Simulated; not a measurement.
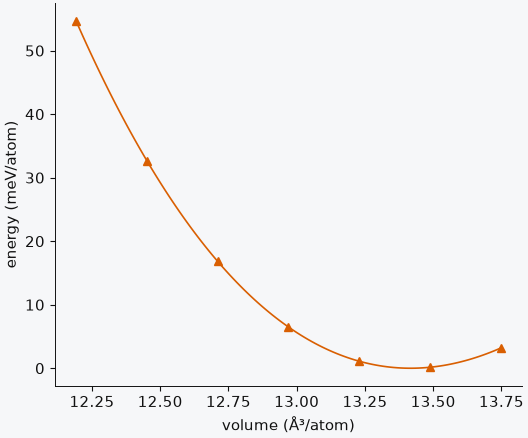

Plotted: energy against volume for CdO, space group Fm-3m (No. 225).

Starting cell:
```
CELL_PARAMETERS angstrom
0.00000 2.34950 2.34950
2.34950 0.00000 2.34950
2.34950 2.34950 0.00000
ATOMIC_POSITIONS crystal
Cd 0.00000 0.00000 0.00000
O 0.50000 0.50000 0.50000
```

Calculation: plane-wave DFT, no spin polarisation; energies at scaled volumes of the given cell, shape and fractions fixed, counted from the fit's minimum, third-order Birch-Murnaghan fit. Level: BLYP with D4.

k mesh 10×10×10; occupations Fermi–Dirac; smearing width 0.05 eV; potentials built-in PAW; wave cutoff 420 eV; density cutoff 1680 eV.

This calculation gives: equilibrium volume 13.42 Å³/atom and bulk modulus 131 GPa.

Now the level changes from BLYP with D4 to PBE with D4. Predict the effect.

The equilibrium volume falls from 13.42 to 13.20 Å³/atom (−1.6 %) and the bulk modulus rises from 131 to 135 GPa (+3.1 %).

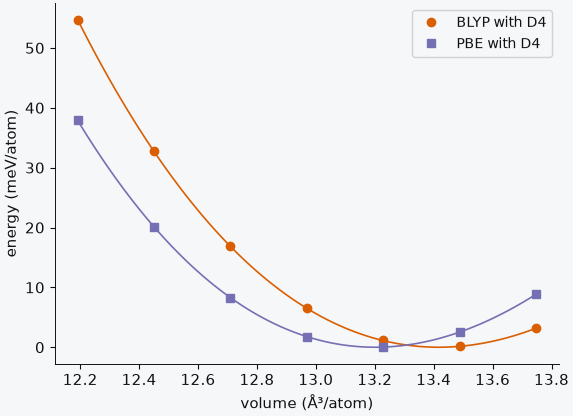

The two results together.

For BLYP with D4, limits of the calculation: the functional was run on potentials made for another functional.

V0 and the bulk modulus come from third-order Birch–Murnaghan fits.

Wall-clock times with 2 atoms in the input: PBE+D4 single point (7 runs), 0.84 to 1.1 s each; BLYP+D4 single point (7 runs), 0.96 to 1.2 s each; PBE+D4 equation of state, 6.4 s; BLYP+D4 equation of state, 7.3 s. They ran on 2 threads of Arm Neoverse V1. Each time covers all that its run computed. The hosts were shared with other jobs. The program was a development build.
